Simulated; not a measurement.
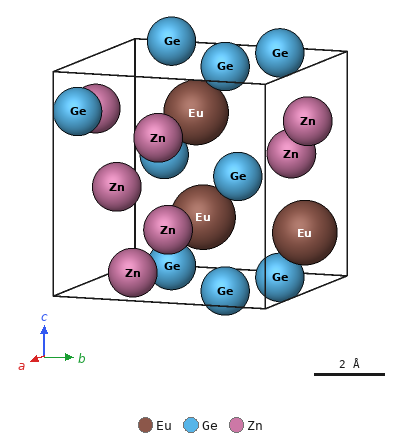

*The structure (spheres-only view of the cell of the calculation, seen slightly off an axis). An atom can appear more than once, as a periodic image.*

Density-of-states calculation, with input and output: EuZn$_{2}$Ge$_{2}$ (part 1 of 2)

System: EuZn$_{2}$Ge$_{2}$ (disordered cell, 15 atoms in the cell).
Method: DFT PBEsol, scalar-relativistic, plane waves, PAW, spin-polarised.

The structure derives from a Materials Project entry. It belongs to a series of runs on one base structure; here: the glass on a finer mesh. Figures and captions count atoms from 1; the log counts them from 0 in places.

What the program printed
```
Warning: checkpoint.read: spin seed differs: saved fb24f7d6107a…, current 2e97ebaf6608…; the loaded state replaces the seed-built initial guess (but the starting_ns of a DFT+U solve that opens without the state's occupation matrices), so the run may converge into the producing seed's basin, or, where the symmetry group that follows from this deck's starting moments and starting_ns does not hold the saved magnetisation, lose that magnetisation at its first build. Where atoms have moved since the state was saved, this difference can also decide whether moments are moved with them. A self-consistent run of this deck without the state starts from its starting moments and, under a DFT+U term, its starting_ns
Eu: projections on atomic orbitals take those of the free atom [Kr 4d10] 4f7 5s2 5p6 5d0 6s2, of charge +0.00 (hamiltonian.pseudopotentials.projection_atoms); the dataset's partial waves leave at most 1.0e-3 of an orbital's norm unspanned inside its sphere
scf.n_extra_bands = 105 over 104 filled bands (N_el = 207.0): the run solves 209 bands
Engine: dft, aarch64-unknown-linux-gnu
Pseudopotentials: kind: paw
Pseudopotential: Eu, paw, valence charge 17, recommended cutoff 420 eV (normal), Eu.paw
Pseudopotential: Ge, paw, valence charge 14, recommended cutoff 420 eV (normal), Ge.paw
Pseudopotential: Zn, paw, valence charge 12, recommended cutoff 420 eV (normal), Zn.paw
Functional definition: PBEsol
  exchange = pbesol_x
  correlation = pbesol_c
Crystal: 15 atoms, lattice volume = 279.461 Å³
Basis set: ecut = 420 eV, 5449 PW (Γ), exchange–correlation on 90×90×90 points (8 copies of the dense FFT grid, shifted against one another)
Bands: 209, of which v1, the nominal top of the filled ones, is band 104 counted from 1 (103 counted from 0)
Symmetry: 1 space group operations
Space group: P1 (ITA 1), of the structure as read, at distance tolerance 6.5e-5 Å
Magnetic group: BNS 1.1 (UNI 1), of the structure as read, at distance tolerance 6.5e-5 Å
k-points: 8
Non-local potential: Eu, projectors of the file, l = 0: 3, l = 1: 2, l = 2: 2, l = 3: 3
Non-local potential: Ge, projectors of the file, l = 0: 2, l = 1: 2, l = 2: 3, l = 3: 1
Non-local potential: Zn, projectors of the file, l = 0: 2, l = 1: 2, l = 2: 3, l = 3: 1
PAW form: soft (Blöchl's): semilocal exchange-correlation on the pseudo side does not see the compensation charge
PAW frozen core: Eu, regenerated for the run's functional, and the local potential with it (the file was generated under x = pbe(κ = 0.804, μ = 0.2195149727645171), c = pbe(β = 0.06672455060314922))
PAW frozen core: Ge, regenerated for the run's functional, and the local potential with it (the file was generated under x = pbe(κ = 0.804, μ = 0.2195149727645171), c = pbe(β = 0.06672455060314922))
PAW frozen core: Zn, regenerated for the run's functional, and the local potential with it (the file was generated under x = pbe(κ = 0.804, μ = 0.2195149727645171), c = pbe(β = 0.06672455060314922))
PAW one-centre angular grid: Eu, 590 points (default); XC on 64 Gauss nodes
PAW one-centre angular grid: Ge, 590 points (default); XC on 64 Gauss nodes
PAW one-centre angular grid: Zn, 590 points (default); XC on 64 Gauss nodes
Initial density: read from a saved state, or passed on in memory by an earlier SCF of this step, an earlier step, the calling program or the single point that the run made first
Stability of the state it starts from, as read at its close in the collinear treatment: not read negative (Ritz values of 1 − χ₀K, real part plus size of imaginary part, from 0.98 to 1.3, by its mixing steps under no symmetry); its run was given moments
Starting moments: Σ|m| = 21.53 μB on 3 of 15 sites; this step starts from the density that it was given
Initial wavefunctions: pseudopotential atomic-orbital guess
Functional: x = pbesol(κ = 0.804, μ = 0.12345679012345678), c = pbesol(β = 0.046)
iter 1 solved again at ethr=1.25e-3 eV; its pass at ethr=3.10e-3 eV (dr2=2.60e0 eV) is discarded
SCF iter   1: F=—  HF=-71201.693229 eV  |F-HF|=—  |Δ(HF+E_count)|=         —  Δρ=2.20e-2 (↑2.20e-2 ↓5.58e-3)  dr2=2.57e0  dr2_m=2.95e-1  M=20.921 μB ∫|m|=21.315 μB  β_m=0.30  ethr=1.25e-3  ⟨swp⟩=7.1  Hψ=21837  notcnv=0  defer=7
preconditioner: auto → Kerker (q_TF=auto, 2.595 Å⁻¹)  [metal: Δε(μ)=0.010 eV  Ē_g=22.941 eV  σ=0.050 eV  W_gap=0.11  n_scr=80 (ndim 8)  ℏωp=31.5 eV  f_vac=0.004  D(μ)=10.71/eV (n_scr^D=80)]
spin=Collinear: Kerker preconditioning applied to the charge; magnetization (m = ρ↑ − ρ↓) channel mixes plain (no charge-response kernel on spin).
SCF iter   2: F=—  HF=-71201.579100 eV  |F-HF|=—  |Δ(HF+E_count)|=   1.14e-1  Δρ=2.59e-2 (↑2.59e-2 ↓4.61e-3)  dr2=2.16e0  dr2_m=4.35e-1  M=19.968 μB ∫|m|=20.420 μB  β_m=0.21  ethr=1.24e-3  ⟨swp⟩=2.8  Hψ=5319  notcnv=0  defer=631
SCF iter   3: F=—  HF=-71201.477603 eV  |F-HF|=—  |Δ(HF+E_count)|=   1.01e-1  Δρ=8.52e-3 (↑8.52e-3 ↓4.24e-3)  dr2=8.17e-1  dr2_m=3.87e-2  M=20.653 μB ∫|m|=21.082 μB  β_m=0.13  ethr=1.05e-3  ⟨swp⟩=3.1  Hψ=3680  notcnv=0  defer=1011
SCF iter   4: F=—  HF=-71201.430273 eV  |F-HF|=—  |Δ(HF+E_count)|=   4.73e-2  Δρ=7.40e-3 (↑7.40e-3 ↓3.52e-3)  dr2=5.94e-1  dr2_m=2.97e-2  M=20.618 μB ∫|m|=21.020 μB  β_m=0.09  ethr=3.95e-4  ⟨swp⟩=2.4  Hψ=3849  notcnv=0  defer=1078
SCF iter   5: F=—  HF=-71201.375850 eV  |F-HF|=—  |Δ(HF+E_count)|=   5.44e-2  Δρ=8.84e-3 (↑8.84e-3 ↓2.41e-3)  dr2=3.47e-1  dr2_m=5.04e-2  M=20.472 μB ∫|m|=20.885 μB  β_m=0.60  ethr=2.87e-4  ⟨swp⟩=2.9  Hψ=3302  notcnv=0  defer=1163
SCF iter   6: F=—  HF=-71201.361816 eV  |F-HF|=—  |Δ(HF+E_count)|=   1.40e-2  Δρ=1.62e-2 (↑1.62e-2 ↓8.28e-4)  dr2=7.93e-1  dr2_m=1.68e-1  M=20.541 μB ∫|m|=20.946 μB  β_m=0.38  ethr=1.68e-4  ⟨swp⟩=2.8  Hψ=4485  notcnv=0  defer=1447  recentre
SCF iter   7: F=—  HF=-71201.325684 eV  |F-HF|=—  |Δ(HF+E_count)|=   3.61e-2  Δρ=3.45e-3 (↑3.45e-3 ↓8.09e-4)  dr2=5.54e-2  dr2_m=7.61e-3  M=20.817 μB ∫|m|=21.157 μB  β_m=0.40  ethr=1.68e-4  ⟨swp⟩=2.7  Hψ=4224  notcnv=0  defer=1440
SCF iter   8: F=—  HF=-71201.321645 eV  |F-HF|=—  |Δ(HF+E_count)|=   4.04e-3  Δρ=7.67e-4 (↑7.67e-4 ↓4.18e-4)  dr2=4.44e-3  dr2_m=3.56e-4  M=20.803 μB ∫|m|=21.132 μB  β_m=0.50  ethr=2.68e-5  ⟨swp⟩=3.1  Hψ=2348  notcnv=0  defer=1440
SCF iter   9: F=—  HF=-71201.321502 eV  |F-HF|=—  |Δ(HF+E_count)|=   1.42e-4  Δρ=8.32e-4 (↑8.32e-4 ↓2.32e-4)  dr2=2.18e-3  dr2_m=5.29e-4  M=20.864 μB ∫|m|=21.170 μB  β_m=0.74  ethr=2.14e-6  ⟨swp⟩=2.5  Hψ=3374  notcnv=0  defer=1440
SCF iter  10: F=—  HF=-71201.321548 eV  |F-HF|=—  |Δ(HF+E_count)|=   4.52e-5  Δρ=5.96e-4 (↑5.96e-4 ↓1.26e-4)  dr2=1.13e-3  dr2_m=2.33e-4  M=20.884 μB ∫|m|=21.180 μB  β_m=0.75  ethr=1.05e-6  ⟨swp⟩=1.9  Hψ=2615  notcnv=0  defer=1440
SCF iter  11: F=—  HF=-71201.321503 eV  |F-HF|=—  |Δ(HF+E_count)|=   4.45e-5  Δρ=1.43e-4 (↑1.43e-4 ↓8.47e-5)  dr2=1.17e-4  dr2_m=9.51e-6  M=20.883 μB ∫|m|=21.176 μB  β_m=0.62  ethr=5.46e-7  ⟨swp⟩=2.1  Hψ=2960  notcnv=0  defer=1440
SCF iter  12: F=—  HF=-71201.321479 eV  |F-HF|=—  |Δ(HF+E_count)|=   2.43e-5  Δρ=1.44e-4 (↑1.44e-4 ↓3.08e-5)  dr2=5.52e-5  dr2_m=1.49e-5  M=20.881 μB ∫|m|=21.173 μB  β_m=0.64  ethr=5.67e-8  ⟨swp⟩=2.0  Hψ=3265  notcnv=0  defer=1440
SCF iter  13: F=—  HF=-71201.321412 eV  |F-HF|=—  |Δ(HF+E_count)|=   6.69e-5  Δρ=7.09e-5 (↑7.09e-5 ↓1.90e-5)  dr2=2.07e-5  dr2_m=3.42e-6  M=20.883 μB ∫|m|=21.175 μB  β_m=0.72  ethr=2.67e-8  ⟨swp⟩=1.5  Hψ=2533  notcnv=0  defer=1440
SCF iter  14: F=—  HF=-71201.321419 eV  |F-HF|=—  |Δ(HF+E_count)|=   7.29e-6  Δρ=1.90e-4 (↑1.90e-4 ↓1.10e-5)  dr2=1.11e-4  dr2_m=2.31e-5  M=20.883 μB ∫|m|=21.175 μB  β_m=0.45  ethr=1.00e-8  ⟨swp⟩=2.0  Hψ=3459  notcnv=0  defer=1440  recentre
SCF iter  15: F=—  HF=-71201.321413 eV  |F-HF|=—  |Δ(HF+E_count)|=   6.61e-6  Δρ=4.01e-5 (↑4.01e-5 ↓1.04e-5)  dr2=6.93e-6  dr2_m=1.04e-6  M=20.884 μB ∫|m|=21.176 μB  β_m=0.40  ethr=1.00e-8  ⟨swp⟩=2.0  Hψ=2869  notcnv=0  defer=1440
SCF iter  16: F=—  HF=-71201.321413 eV  |F-HF|=—  |Δ(HF+E_count)|=   4.42e-9  Δρ=1.02e-5 (↑1.02e-5 ↓4.92e-6)  dr2=4.87e-7  dr2_m=9.57e-8  M=20.886 μB ∫|m|=21.178 μB  β_m=0.48  ethr=3.35e-9  ⟨swp⟩=1.9  Hψ=2823  notcnv=0  defer=1440
SCF iter  17: F=—  HF=-71201.321413 eV  |F-HF|=—  |Δ(HF+E_count)|=   6.70e-8  Δρ=5.21e-6 (↑5.21e-6 ↓2.74e-6)  dr2=1.89e-7  dr2_m=1.85e-8  M=20.887 μB ∫|m|=21.178 μB  β_m=0.53  ethr=2.35e-10  ⟨swp⟩=2.0  Hψ=3327  notcnv=0  defer=1440
SCF iter  18: F=-71201.321413 eV  HF=-71201.321413 eV  |F-HF|=5.92e-8  |Δ(HF+E_count)|=   2.04e-8  Δρ=3.84e-6 (↑3.84e-6 ↓1.60e-6)  dr2=7.88e-8  dr2_m=8.24e-9  M=20.887 μB ∫|m|=21.178 μB  ethr=4.83e-11  ⟨swp⟩=16.6  Hψ=28004  notcnv=0
SCF 1 converged in 18 iterations: F = -71201.321413 eV  dr2 = 7.88e-8
  greatest PAW one-centre occupation: 1.001 electrons in one spin orbital (limit 2), on the Eu atom at site 1 (counted from 0), in its partial waves of l = 0
```

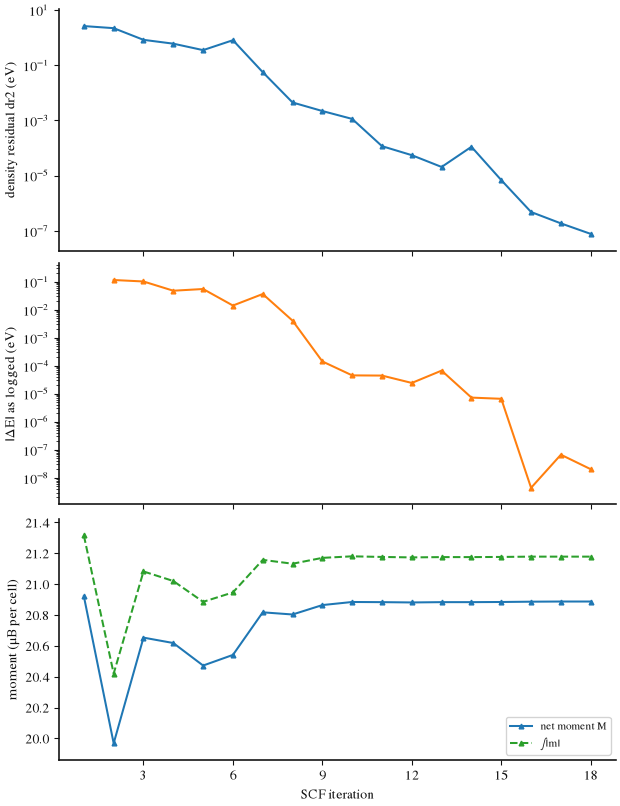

*Convergence of the self-consistent field: density residual dr2, size of the energy change and magnetic moment against the SCF iteration.*

The residual falls unevenly and jumps up by a factor of two or more 2 times on the way down. The net moment starts and ends at 20.9 μB per cell.

```
SCF converged after 18 iterations
Magnetization: 20.8872 μB (113.9436 up, 93.0564 down)
Absolute magnetization: 21.1813 μB (∫|ρ↑−ρ↓|, with the PAW one-centre terms)
Spin contamination: 0.3179 ħ² per cell (⟨S²⟩ above its minimum at these occupations)
Per-site moments (μB) at R_I (Å): [(6.615232393382125, 1.2004906252638334), (6.65887016825007, 1.1833665854711692), (6.630928519087599, 1.225485872713209), (-0.007510946386406678, 1.0772239884947852), (-0.015589450415336548, 1.0808153682680146), (-0.003322825667042544, 1.0053311975708727), (0.006210710083875599, 1.099589123105822), (-0.003901010912105686, 1.0800132076449136), (-0.00980213556634081, 1.0800132076449136), (0.0028889259279146627, 1.0281361199663068), (0.005750028306508496, 1.0053311975708727), (0.004464603144205042, 1.0626761503310358), (-0.0030331070921476326, 1.082523331604588), (0.011412915686539415, 1.0494874603914548), (0.006844093712351429, 1.0494874603914548)]
Free energy (F): -71201.321413 eV
Harris-Foulkes:  -71201.321413 eV  (|F-HF|=5.92e-8)
Internal energy: -71201.303129 eV  (E = F + TS)
E sigma→0 (E₀):  -71201.312271 eV
Entropy (-TS):   -0.018284 eV (-1.219 meV/atom)
Fermi energy:    12.091231 eV
--- Per-component energies (eV) ---
  E_band       = -173.648108
  E_kinetic    = 2548.019000
  E_local      = -27528.415051  (includes V_loc(G=0)·N_el)
  E_nonlocal   = 7562.536470
  E_hartree    = 11711.742669
  E_xc         = -1815.954563
  E_vxc        = -1341.264201  (∫ρ·V_xc dr)
  E_paw        = -41425.691378  (= ΣΔE_a)
  E_vpaw       = -4837.985729  (= ΣTr[D̂ρ^β])
  E_aug_tail   = -0.000355  (compensation charges beyond the density's cutoff)
  E_ewald      = -22265.592160
  E_core_change = 12.052240  (= ΣΔE_core)
  E_smearing   = -0.018284  (= −TS)
  E_closure    = -0.000000  (closes the sum)
  Σ components = -71201.321413   (vs F -71201.321413, Δ=0.00e0)
--- Forces (eV/Å), atoms counted from 1 ---
  atom   1  Eu    -0.17564236    -0.03243925    -0.53845678
  atom   2  Eu    -0.37704236     0.38028100    -0.17431382
  atom   3  Eu    -0.01186361     0.10303933     0.34477621
  atom   4  Ge     0.36436938    -0.07235308     0.23663351
  atom   5  Ge     0.16267640    -0.27966427     0.21884906
  atom   6  Ge     0.20775612    -0.41493366     0.16169123
  atom   7  Ge    -0.39471268    -0.26505315    -0.43489806
  atom   8  Ge    -0.23281958    -0.04560695    -0.23451628
  atom   9  Ge     0.27897849    -0.34764054    -0.40331417
  atom  10  Zn     0.14011968    -0.11652020    -0.02148606
  atom  11  Zn     0.43906089     0.24525571     0.00400441
  atom  12  Zn    -0.05790058     0.03304529     0.21174856
  atom  13  Zn    -0.04641300     0.18983342     0.56721213
  atom  14  Zn     0.01900625     0.18405061    -0.13591707
  atom  15  Zn    -0.31556097     0.43868454     0.19798397
  max |Σ_I F_I| component: 2.12e-5 eV/Å
--- Stress (GPa, compression-positive) ---
        4.377681       1.520583       0.642628
        1.520583       1.654094       0.041631
        0.642629       0.041631       2.838469
  P = ⅓ Tr σ = 2.9567 GPa (29.567 kbar)
--- Band table (eV; the first three rows and the last of 16) ---
  k-point 0 ↑: bands = ["-29.1208", "-29.0139", "-28.9458", "-12.6484", "-12.6355", "-12.6200", "-12.6186", "-12.6092", "-12.3225", "-12.3063", "-12.2953", "-12.2858", "-12.2784", "-12.2448", "-12.2382", "-12.2183", "-12.2143", "-12.2065", "-12.1945", "-12.1927", "-12.1765", "-12.1685", "-12.1547", "-12.1457", "-12.1348", "-12.1337", "-12.1197", "-12.1050", "-12.1020", "-12.0900", "-12.0827", "-12.0816", "-12.0763", "-8.6001", "-8.5203", "-7.9846", "-7.8038", "-7.7839", "-7.7686", "-7.6850",
      "-7.3382", "-7.2866", "0.4192", "2.7543", "2.9801", "3.2977", "3.5781", "4.0203", "4.0622", "4.2047", "4.3104", "4.3371", "4.4276", "4.4900", "4.5478", "4.5666", "4.5847", "4.6404", "4.6795", "4.7613", "4.7706", "4.7799", "4.8131", "4.8335", "4.8453", "4.8716", "4.8932", "4.9230", "4.9640", "4.9869", "4.9965", "5.0589", "5.1078", "5.1477", "5.1597", "5.2383", "5.3098", "5.8272", "6.0202", "6.9006",
      "7.2118", "8.0657", "8.4954", "8.7953", "8.9568", "9.0647", "9.7386", "9.9769", "10.1499", "10.3259", "10.4262", "10.5200", "10.5478", "10.9491", "11.4742", "11.4854", "11.5206", "11.5220", "11.5465", "11.5638", "11.5876", "11.6218", "11.6345", "11.6563", "11.6802", "11.6914", "11.6980", "11.7056", "11.7153", "11.7289", "11.7415", "11.7504", "11.7579", "11.8098", "11.8964", "12.1566", "13.7160", "14.0519", "14.3020", "14.5528",
      "14.7341", "15.0321", "15.1324", "15.1613", "15.5259", "15.6895", "15.7539", "15.8403", "15.9171", "16.2232", "16.5258", "16.6254", "16.7185", "17.1997", "17.4285", "17.7305", "18.3845", "18.4727", "18.6849", "18.8102", "18.9791", "19.1192", "19.2674", "19.2864", "19.5288", "19.7907", "19.9646", "20.1011", "20.2580", "20.3422", "20.5289", "20.6626", "20.8266", "21.3914", "21.4088", "21.5187", "21.7975", "21.9161", "22.1597", "22.6346",
      "22.7294", "22.8129", "22.9164", "23.3303", "23.8146", "24.3204", "24.4095", "24.7164", "24.7240", "24.8515", "25.2063", "25.3867", "25.7742", "26.1936", "26.3802", "27.3694", "27.6790", "27.8381", "27.9881", "28.1772", "28.4816", "28.6498", "28.8830", "28.9992", "29.2065", "29.3946", "29.9423", "29.9877", "30.2306", "30.3519", "30.4705", "30.7383", "31.1009", "31.5585", "31.6101", "31.8571", "31.9441", "31.9609", "32.2905", "32.3778",
      "32.4448", "32.5067", "33.0049", "33.2251", "33.4002", "33.4485", "33.5218", "33.7968", "33.8796"]
  k-point 1 ↑: bands = ["-29.1003", "-29.0288", "-28.9521", "-12.6484", "-12.6355", "-12.6200", "-12.6185", "-12.6092", "-12.3224", "-12.3063", "-12.2952", "-12.2858", "-12.2784", "-12.2445", "-12.2368", "-12.2177", "-12.2141", "-12.2039", "-12.1938", "-12.1919", "-12.1759", "-12.1667", "-12.1537", "-12.1467", "-12.1381", "-12.1338", "-12.1209", "-12.1059", "-12.1023", "-12.0913", "-12.0833", "-12.0825", "-12.0771", "-8.5140", "-8.2794", "-7.9442", "-7.8242", "-7.8128", "-7.7925", "-7.7032",
      "-7.6480", "-7.3243", "0.8309", "1.8912", "3.0056", "3.3289", "3.6609", "4.0436", "4.1073", "4.1651", "4.3042", "4.3745", "4.3936", "4.4630", "4.5263", "4.5467", "4.5809", "4.6486", "4.6765", "4.7105", "4.7616", "4.7773", "4.7898", "4.8216", "4.8466", "4.8752", "4.9014", "4.9555", "4.9716", "4.9880", "5.0110", "5.0612", "5.1216", "5.1440", "5.1883", "5.2721", "5.4718", "5.9975", "6.2853", "6.8290",
      "7.2334", "7.7010", "7.9946", "8.5288", "9.0629", "9.6300", "9.7637", "9.9193", "10.3997", "10.4681", "11.1762", "11.3011", "11.3910", "11.4540", "11.4878", "11.5122", "11.5144", "11.5375", "11.5665", "11.5740", "11.6051", "11.6110", "11.6415", "11.6503", "11.6683", "11.6808", "11.6852", "11.7088", "11.7161", "11.7432", "11.7633", "11.8309", "12.0349", "12.1867", "12.2641", "12.4425", "12.9073", "13.4368", "13.6044", "13.8805",
      "14.3134", "14.4492", "14.5715", "14.7573", "15.1151", "15.4023", "15.5377", "15.6805", "15.7743", "15.9168", "15.9846", "16.2229", "16.6529", "16.9384", "17.1055", "17.3336", "17.5952", "17.7925", "18.0665", "18.2985", "18.7018", "18.7194", "19.0108", "19.1718", "19.6244", "19.8706", "19.9963", "20.3951", "20.4168", "21.0287", "21.1374", "21.3528", "21.7487", "22.0492", "22.1975", "22.2644", "22.5418", "22.6933", "22.9312", "23.3430",
      "23.6820", "23.7775", "24.2154", "24.2892", "24.4048", "24.7444", "24.7681", "24.8727", "25.1723", "25.3141", "25.5892", "25.7186", "26.0331", "26.1437", "26.4422", "26.8115", "26.8524", "27.1245", "27.4205", "27.6943", "27.7950", "28.0769", "28.3728", "28.5831", "28.7602", "28.9848", "29.1556", "29.3993", "29.4967", "30.1272", "30.1828", "30.4402", "30.6268", "30.8841", "31.0028", "31.4263", "31.6892", "31.9791", "32.1337", "32.2755",
      "32.5010", "32.5548", "32.6343", "32.8675", "33.0649", "33.1950", "33.2576", "33.6083", "33.6474"]
```

Run time: the PBEsol single point behind this (15 atoms in its input) needed 39 s on 8 threads of Arm Neoverse V1, with a peak memory of 2.2 GiB. Command: `dft run input.yaml --threads 8 --pin off --max-ram 14336MiB --backend cpu --events-out ev --progress --plain --runs-dir out`. The host was shared, and the program was a development build.
